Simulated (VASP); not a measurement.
## Geometry relaxation, with input and output: YNiGe$_{3}$ (part 1 of 3)

System: YNiGe$_{3}$ (Cmmm, 10 atoms in the cell).
Method: Kohn-Sham DFT of a periodic cell, PBE, VASP PAW PBE potentials, minimal, no spin polarisation (VASP 6.6.1).

The structure derives from a Materials Project entry.

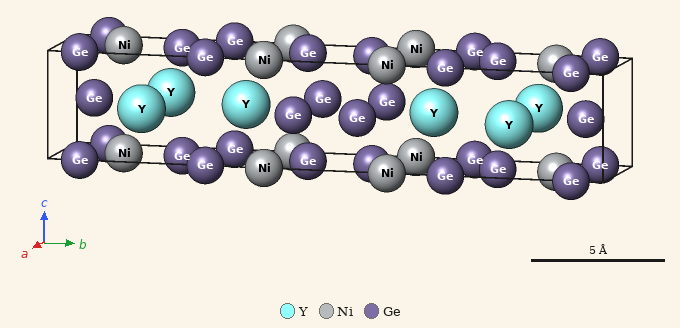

*The starting structure (spheres-only view of the cell 2 times as large as that of the calculation, set on its symmetry axes, seen slightly off an axis).*

**INCAR**
```
SYSTEM = YNiGe3
  PREC = Accurate
  ENCUT = 300
  EDIFF = 1E-7
  ISMEAR = 1
  SIGMA = 0.1
  LREAL = .False.
  LASPH = .True.
  NELM = 80
  ALGO = Normal
  ISIF = 3
  LWAVE = .False.
  LCHARG = .False.
  GGA = PE
  IBRION = 2
  NSW = 90
  EDIFFG = -0.005
  KPAR = 4
```

**KPOINTS**
```
regular mesh
0
Gamma
  5 5 5
  0 0 0
```

**POSCAR**
```
YNiGe3                                  
1.0
    2.0562381058    -10.8605441798      0.0000000000
    2.0562381058     10.8605441798      0.0000000000
    0.0000000000      0.0000000000      4.1183165331
  Y               Ni              Ge            
     2     2     6
Direct
     0.8309473002444223    0.1690526997555776    0.5000000000000000
     0.1690526997555776    0.8309473002444223    0.5000000000000000
     0.6105096703129166    0.3894903296870832    0.0000000000000000
     0.3894903296870832    0.6105096703129166    0.0000000000000000
     0.0576785226795872    0.9423214773204126    0.0000000000000000
     0.9423214773204126    0.0576785226795872    0.0000000000000000
     0.2837934910281805    0.7162065089718196    0.0000000000000000
     0.7162065089718196    0.2837934910281805    0.0000000000000000
     0.4423499845798865    0.5576500154201136    0.5000000000000000
     0.5576500154201136    0.4423499845798865    0.5000000000000000
```

Run on 4 threads of Intel Xeon @ 2.90GHz (Ice Lake), 64 GiB of memory available, shared host.

Launched with:
```bash
cat potpaw_PBE.64/Y_sv/POTCAR potpaw_PBE.64/Ni/POTCAR potpaw_PBE.64/Ge/POTCAR > POTCAR
mpirun -np 4 vasp_std > vasp.out
```

**OSZICAR**
```
N       E                     dE             d eps       ncg     rms          rms(c)
DAV:   1     0.328309126015E+03    0.32831E+03   -0.20851E+04  2106   0.108E+03
DAV:   2    -0.245291511932E+02   -0.35284E+03   -0.34199E+03  2183   0.307E+02
DAV:   3    -0.577825177201E+02   -0.33253E+02   -0.32252E+02  3052   0.869E+01
DAV:   4    -0.601998722264E+02   -0.24174E+01   -0.24033E+01  3460   0.205E+01
DAV:   5    -0.602859535252E+02   -0.86081E-01   -0.86053E-01  2981   0.315E+00    0.402E+01
DAV:   6    -0.661513848032E+02   -0.58654E+01   -0.91856E+01  2744   0.116E+02    0.332E+01
DAV:   7    -0.570713652306E+02    0.90800E+01   -0.62756E+01  3182   0.105E+02    0.222E+01
DAV:   8    -0.568491404290E+02    0.22222E+00   -0.10584E+01  2981   0.185E+01    0.859E+00
DAV:   9    -0.566460371142E+02    0.20310E+00   -0.14196E+00  3331   0.118E+01    0.391E+00
DAV:  10    -0.567447864089E+02   -0.98749E-01   -0.77856E-01  3103   0.982E+00    0.333E+00
DAV:  11    -0.566700030562E+02    0.74783E-01   -0.84863E-01  3029   0.118E+01    0.163E+00
DAV:  12    -0.566649862367E+02    0.50168E-02   -0.49397E-02  2657   0.144E+00    0.136E+00
DAV:  13    -0.566591903165E+02    0.57959E-02   -0.47840E-03  3109   0.647E-01    0.112E+00
DAV:  14    -0.566478949278E+02    0.11295E-01   -0.39521E-02  3101   0.248E+00    0.179E-01
DAV:  15    -0.566485611113E+02   -0.66618E-03   -0.79439E-03  2704   0.412E-01    0.208E-01
DAV:  16    -0.566485036589E+02    0.57452E-04   -0.22943E-04  3069   0.738E-02    0.150E-01
DAV:  17    -0.566483348469E+02    0.16881E-03   -0.29746E-04  3110   0.178E-01    0.742E-02
DAV:  18    -0.566483255492E+02    0.92977E-05   -0.24706E-04  3364   0.106E-01    0.508E-02
DAV:  19    -0.566483196841E+02    0.58650E-05   -0.40185E-05  3102   0.520E-02    0.189E-02
DAV:  20    -0.566483191299E+02    0.55424E-06   -0.84078E-06  3324   0.188E-02    0.105E-02
DAV:  21    -0.566483188111E+02    0.31876E-06   -0.11197E-06  2873   0.105E-02    0.389E-03
DAV:  22    -0.566483185857E+02    0.22548E-06   -0.95858E-08  1536   0.340E-03    0.370E-03
DAV:  23    -0.566483184069E+02    0.17879E-06   -0.12892E-07  1595   0.179E-03    0.340E-04
DAV:  24    -0.566483183683E+02    0.38624E-07   -0.41311E-08  1431   0.127E-03
   1 F= -.56648318E+02 E0= -.56648012E+02  d E =-.566483E+02
       N       E                     dE             d eps       ncg     rms          rms(c)
DAV:   1    -0.566484605120E+02   -0.14211E-03   -0.27085E-03  2501   0.483E-01    0.118E-01
DAV:   2    -0.566489285924E+02   -0.46808E-03   -0.46951E-03  2902   0.914E-01    0.231E-01
DAV:   3    -0.566483324452E+02    0.59615E-03   -0.28509E-03  3044   0.723E-01    0.339E-02
DAV:   4    -0.566483323603E+02    0.84834E-07   -0.16387E-04  3049   0.565E-02    0.302E-02
DAV:   5    -0.566483279244E+02    0.44360E-05   -0.22201E-05  3581   0.436E-02    0.201E-02
DAV:   6    -0.566483282969E+02   -0.37251E-06   -0.31847E-06  3134   0.143E-02    0.155E-02
DAV:   7    -0.566483265344E+02    0.17625E-05   -0.43451E-06  2933   0.253E-02    0.347E-03
DAV:   8    -0.566483264594E+02    0.74977E-07   -0.79026E-07  2297   0.454E-03
   2 F= -.56648326E+02 E0= -.56648022E+02  d E =-.809114E-05
       N       E                     dE             d eps       ncg     rms          rms(c)
DAV:   1    -0.566483327792E+02   -0.62448E-05   -0.12338E-04  2516   0.104E-01    0.256E-02
DAV:   2    -0.566483555822E+02   -0.22803E-04   -0.22227E-04  2910   0.199E-01    0.502E-02
DAV:   3    -0.566483270792E+02    0.28503E-04   -0.13260E-04  3027   0.157E-01    0.690E-03
DAV:   4    -0.566483273937E+02   -0.31446E-06   -0.81417E-06  2825   0.116E-02    0.679E-03
DAV:   5    -0.566483272700E+02    0.12365E-06   -0.11068E-06  2918   0.100E-02    0.428E-03
DAV:   6    -0.566483274048E+02   -0.13475E-06   -0.12120E-07  1468   0.317E-03    0.350E-03
DAV:   7    -0.566483274425E+02   -0.37728E-07   -0.13452E-07  1438   0.524E-03
   3 F= -.56648327E+02 E0= -.56648023E+02  d E =-.907427E-05
       N       E                     dE             d eps       ncg     rms          rms(c)
DAV:   1    -0.566483280466E+02   -0.64180E-06   -0.16043E-05  2431   0.371E-02    0.940E-03
DAV:   2    -0.566483313248E+02   -0.32782E-05   -0.31152E-05  2942   0.739E-02    0.189E-02
DAV:   3    -0.566483272915E+02    0.40334E-05   -0.18611E-05  2605   0.583E-02    0.259E-03
DAV:   4    -0.566483273744E+02   -0.82923E-07   -0.11304E-06  2232   0.435E-03    0.243E-03
DAV:   5    -0.566483273804E+02   -0.60190E-08   -0.12596E-07  1434   0.420E-03
   4 F= -.56648327E+02 E0= -.56648022E+02  d E =-.901215E-05
       N       E                     dE             d eps       ncg     rms          rms(c)
DAV:   1    -0.566483319211E+02   -0.45467E-05   -0.63886E-04  2222   0.150E-01    0.220E-02
DAV:   2    -0.566483490961E+02   -0.17175E-04   -0.17365E-04  3092   0.167E-01    0.403E-02
DAV:   3    -0.566483318079E+02    0.17288E-04   -0.92101E-05  3120   0.129E-01    0.815E-03
DAV:   4    -0.566483317561E+02    0.51787E-07   -0.52559E-06  2816   0.133E-02    0.505E-03
DAV:   5    -0.566483316497E+02    0.10640E-06   -0.91132E-07  2876   0.100E-02    0.211E-03
DAV:   6    -0.566483317601E+02   -0.11040E-06   -0.16366E-07  1641   0.385E-03    0.138E-03
DAV:   7    -0.566483318018E+02   -0.41666E-07   -0.74238E-08  1340   0.361E-03
   5 F= -.56648332E+02 E0= -.56648022E+02  d E =-.442137E-05
```

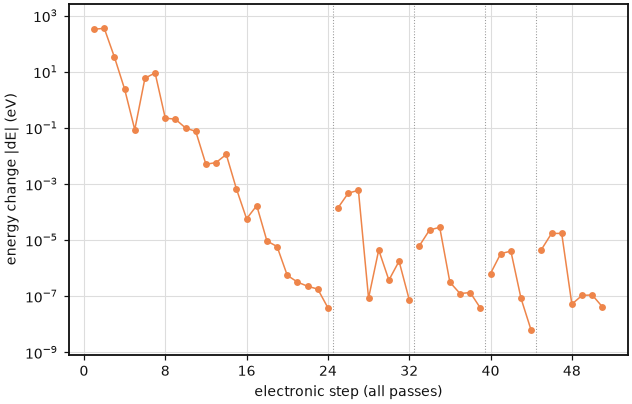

*Convergence of the self-consistent field: energy change |dE| against the electronic step. Each stretch between dotted lines is the SCF of one geometry step of a relaxation.*

The 5 ionic steps take 5 to 24 electronic steps each. The density is held fixed in the first few steps, and dE rises again when its update begins.

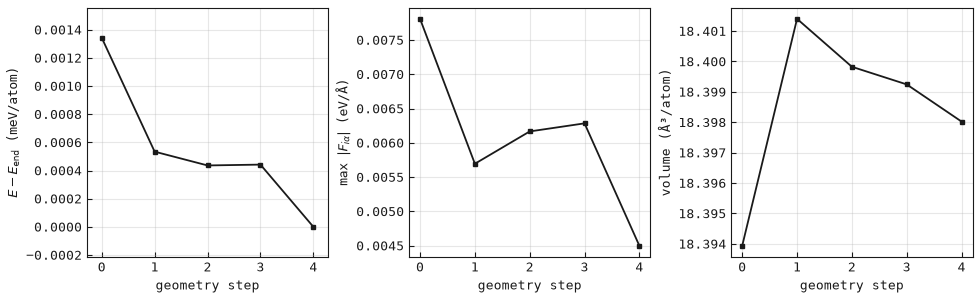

*Progress of the relaxation, step by step (steps are counted from 0).*

The atoms keep their places relative to the cell (all moves are under 0.005 Å). Over 4 geometry steps the energy falls by next to nothing (0.0 meV per atom). The largest force component goes from 0.0078 to 0.0045 eV/Å.

**Parts of OUTCAR**
```
SYSTEM = YNiGe3
   PREC = Accurate
   ENCUT = 300
   EDIFF = 1E-7
   ISMEAR = 1
   LREAL = .False.
   LASPH = .True.
   NELM = 80
   ISIF = 3
   GGA = PE
   IBRION = 2
   NSW = 90
   EDIFFG = -0.005

 ion  position               nearest neighbor table
   1  0.831  0.169  0.500-   7 3.09   7 3.09   7 3.09   7 3.09   9 3.18   9 3.18   4 3.18   4 3.18
                             4 3.18   4 3.18   6 3.18   6 3.18   8 3.23   8 3.23   2 4.07   2 4.07
   2  0.169  0.831  0.500-   8 3.09   8 3.09   8 3.09   8 3.09  10 3.18  10 3.18   3 3.18   3 3.18
                             3 3.18   3 3.18   5 3.18   5 3.18   7 3.23   7 3.23   1 4.07   1 4.07
   3  0.611  0.389  0.000-   8 2.30   5 2.35   5 2.35  10 2.36  10 2.36   2 3.18   2 3.18   2 3.18
                             2 3.18
   4  0.389  0.611  0.000-   7 2.30   6 2.35   6 2.35   9 2.36   9 2.36   1 3.18   1 3.18   1 3.18
                             1 3.18
   5  0.058  0.942  0.000-   3 2.35   3 2.35   6 2.51  10 2.91  10 2.91  10 2.91  10 2.91   2 3.18
                             2 3.18
   6  0.942  0.058  0.000-   4 2.35   4 2.35   5 2.51   9 2.91   9 2.91   9 2.91   9 2.91   1 3.18
                             1 3.18
   7  0.284  0.716  0.000-   4 2.30   8 2.53   8 2.53   1 3.09   1 3.09   1 3.09   1 3.09   2 3.23
                             2 3.23
   8  0.716  0.284  0.000-   3 2.30   7 2.53   7 2.53   2 3.09   2 3.09   2 3.09   2 3.09   1 3.23
                             1 3.23
   9  0.442  0.558  0.500-   4 2.36   4 2.36  10 2.50   6 2.91   6 2.91   6 2.91   6 2.91   1 3.18
                             1 3.18
  10  0.558  0.442  0.500-   3 2.36   3 2.36   9 2.50   5 2.91   5 2.91   5 2.91   5 2.91   2 3.18
                             2 3.18

  LATTYP: Found a base centered orthorhombic cell.
 ALAT       =     4.1124762116
 B/A-ratio  =     5.2817541651
 C/A-ratio  =     1.0014201472

  Lattice vectors:

 A1 = (   2.0562381058, -10.8605441798,   0.0000000000)
 A2 = (   2.0562381058,  10.8605441798,   0.0000000000)
 A3 = (   0.0000000000,   0.0000000000,   4.1183165331)

Analysis of symmetry for initial positions (statically):
=====================================================================
 Subroutine PRICEL returns:
 Original cell was already a primitive cell.

 Routine SETGRP: Setting up the symmetry group for a
 base centered orthorhombic supercell.

 Subroutine GETGRP returns: Found  8 space group operations
 (whereof  8 operations were pure point group operations)
 out of a pool of  8 trial point group operations.

The static configuration has the point symmetry D_2h.

Analysis of symmetry for dynamics (positions and initial velocities):
=====================================================================
 Subroutine PRICEL returns:
 Original cell was already a primitive cell.

 Routine SETGRP: Setting up the symmetry group for a
 base centered orthorhombic supercell.

 Subroutine GETGRP returns: Found  8 space group operations
 (whereof  8 operations were pure point group operations)
 out of a pool of  8 trial point group operations.

The dynamic configuration has the point symmetry D_2h.

 Subroutine INISYM returns: Found  8 space group operations
 (whereof  8 operations are pure point group operations),
 and found     1 'primitive' translations

----------------------------------------------------------------------------------------

                                     Primitive cell

  volume of cell :     183.9394

  direct lattice vectors                    reciprocal lattice vectors
     2.056238106-10.860544180  0.000000000     0.243162501 -0.046038209  0.000000000
     2.056238106 10.860544180  0.000000000     0.243162501  0.046038209  0.000000000
     0.000000000  0.000000000  4.118316533     0.000000000  0.000000000  0.242817664

  length of vectors
    11.053485198 11.053485198  4.118316533     0.247482360  0.247482360  0.242817664

  position of ions in fractional coordinates (direct lattice)
     0.830947300  0.169052700  0.500000000
     0.169052700  0.830947300  0.500000000
     0.610509670  0.389490330  0.000000000
     0.389490330  0.610509670  0.000000000
     0.057678523  0.942321477  0.000000000
     0.942321477  0.057678523  0.000000000
     0.283793491  0.716206509  0.000000000
     0.716206509  0.283793491  0.000000000
     0.442349985  0.557650015  0.500000000
     0.557650015  0.442349985  0.500000000

  ion indices of the primitive-cell ions
   primitive index   ion index
                 1           1
                 2           2
                 3           3
                 4           4
                 5           5
                 6           6
                 7           7
                 8           8
                 9           9
                10          10

----------------------------------------------------------------------------------------

 KPOINTS: regular mesh

Automatic generation of k-mesh.
 Grid dimensions read from file:
 generate k-points for:    5    5    5

 Generating k-lattice:

  Cartesian coordinates                     Fractional coordinates (reciprocal lattice)
     0.048632500 -0.009207642  0.000000000     0.200000000  0.000000000  0.000000000
     0.048632500  0.009207642  0.000000000     0.000000000  0.200000000  0.000000000
     0.000000000  0.000000000  0.048563533     0.000000000  0.000000000  0.200000000

  Length of vectors
     0.049496472  0.049496472  0.048563533

  Shift w.r.t. Gamma in fractional coordinates (k-lattice)
     0.000000000  0.000000000  0.000000000

 Subroutine IBZKPT returns following result:
 ===========================================

 Found     27 irreducible k-points:

 Following reciprocal coordinates:
            Coordinates               Weight
  0.000000  0.000000  0.000000      1.000000
  0.200000  0.000000  0.000000      4.000000
  0.400000 -0.000000  0.000000      4.000000
  0.200000  0.200000  0.000000      2.000000
  0.400000  0.200000  0.000000      4.000000
 -0.400000  0.200000  0.000000      4.000000
 -0.200000  0.200000  0.000000      2.000000
  0.400000  0.400000  0.000000      2.000000
 -0.400000  0.400000  0.000000      2.000000
  0.000000  0.000000  0.200000      2.000000
  0.200000  0.000000  0.200000      8.000000
  0.400000 -0.000000  0.200000      8.000000
  0.200000  0.200000  0.200000      4.000000
  0.400000  0.200000  0.200000      8.000000
 -0.400000  0.200000  0.200000      8.000000
 -0.200000  0.200000  0.200000      4.000000
  0.400000  0.400000  0.200000      4.000000
 -0.400000  0.400000  0.200000      4.000000
  0.000000  0.000000  0.400000      2.000000
  0.200000  0.000000  0.400000      8.000000
  0.400000 -0.000000  0.400000      8.000000
  0.200000  0.200000  0.400000      4.000000
  0.400000  0.200000  0.400000      8.000000
 -0.400000  0.200000  0.400000      8.000000
 [... further k-points ...]
```

The PBE cell relaxation behind this (10 atoms in its input) took 2.5 min of wall time on 4 MPI ranks of Intel Xeon Platinum 8375C (Ice Lake). The machine was shared with other jobs, which can slow a run.
